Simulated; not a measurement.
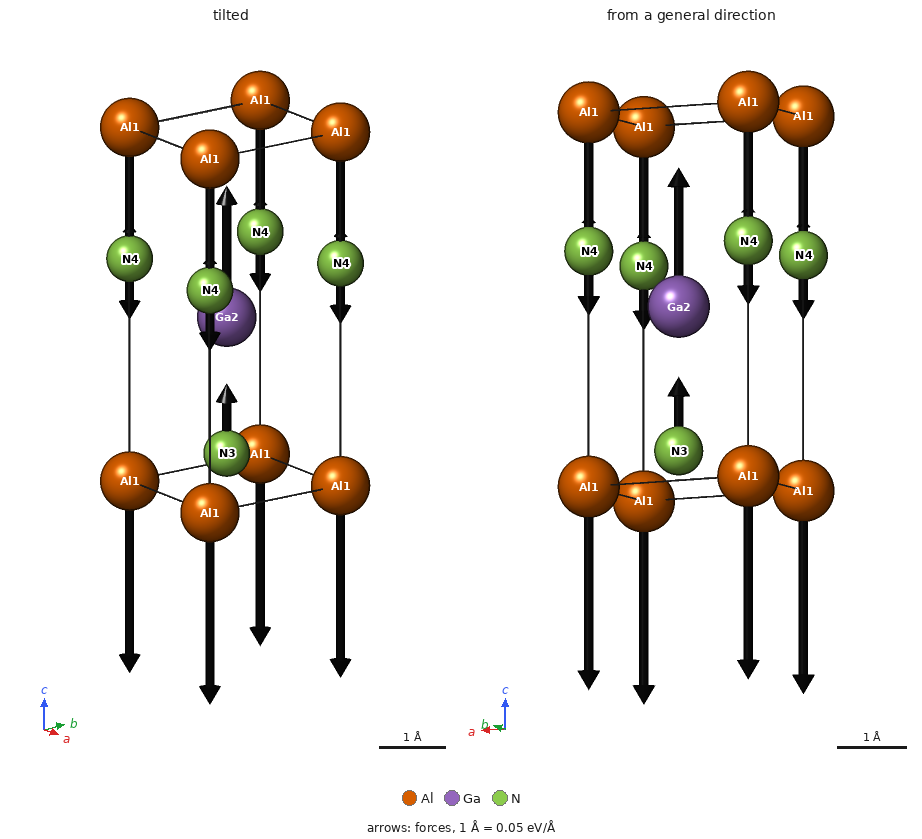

Crystal structure, spheres-only style, seen slightly off an axis and from a general direction. The frame is the simulation cell; atoms at its boundary are shown with their periodic copies. The arrows are the computed forces on the atoms.

System: AlGaN2. Computed with DFT r2SCAN, scalar-relativistic, plane waves, PAW. Settings: 500 eV cutoff, a 12×12×6 k-point grid, Gaussian smearing of 0.05 eV, no spin polarisation.

> Judging by the arrows, is the geometry relaxed?

No. The atoms still feel forces of up to about 0.13 eV/Å, above a usual threshold of 0.01 to 0.03 eV/Å.

> Which atom carries the strongest force?

Al1, about 0.13 eV/Å.

The structure was taken from a structure listed in the Materials Project. The cell was then strained or its atoms displaced on purpose. The program was used for an electronic-structure calculation on it.

Run time: the r2SCAN single point behind this (4 atoms in its input) took 17 s on one thread of Intel Xeon at 2.7 GHz, with a peak memory of 0.55 GiB. The host was shared with other jobs. The program was a development build.
